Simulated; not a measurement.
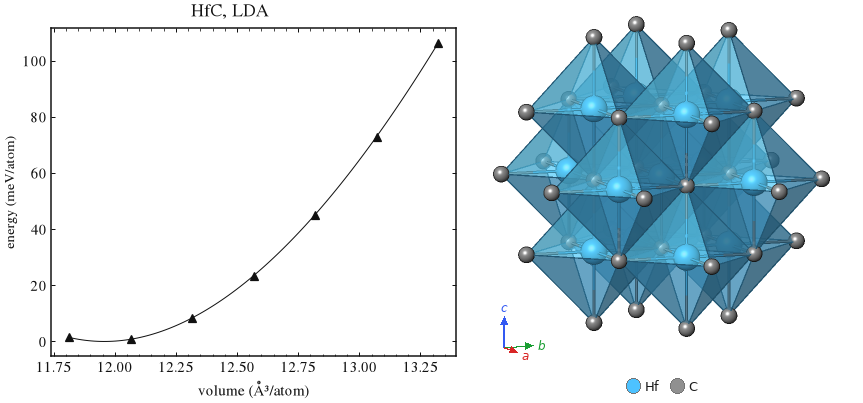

**Figure.** Energy against volume for HfC, space group Fm-3m (No. 225). The conventional cell is drawn beside the plot.

A third-order Birch–Murnaghan fit gives V0 = 11.96 Å³/atom, B0 = 261 GPa and B′ = 4.0. The energy is 1 meV/atom at volume 11.81 Å³/atom and 106 meV/atom at 13.32 Å³/atom; the lowest computed point is at volume 12.07 Å³/atom (1 meV/atom).

How it was computed, with an electronic-structure code: all-electron LAPW DFT, no spin polarisation; energies at scaled volumes of the given cell, shape and fractions fixed, counted from the fit's minimum, third-order Birch-Murnaghan fit. Level: LDA.

- k mesh: 10×10×10
- occupations: Fermi–Dirac
- smearing width: 0.05 eV
- potentials: all electron LAPW, scalar relativistic
- program settings: basis error eV/atom 0.001

Cell as given: a = 3.288 Å, b = 3.288 Å, c = 3.288 Å, α = 60.00°, β = 60.00°, γ = 60.00°; 2 atoms.

Time and hardware: the LDA equation of state behind this (2 atoms in its input) took 2.9 min of wall time on one thread of AMD EPYC 7571. The host was shared, so the time is rough. The program was a development build.
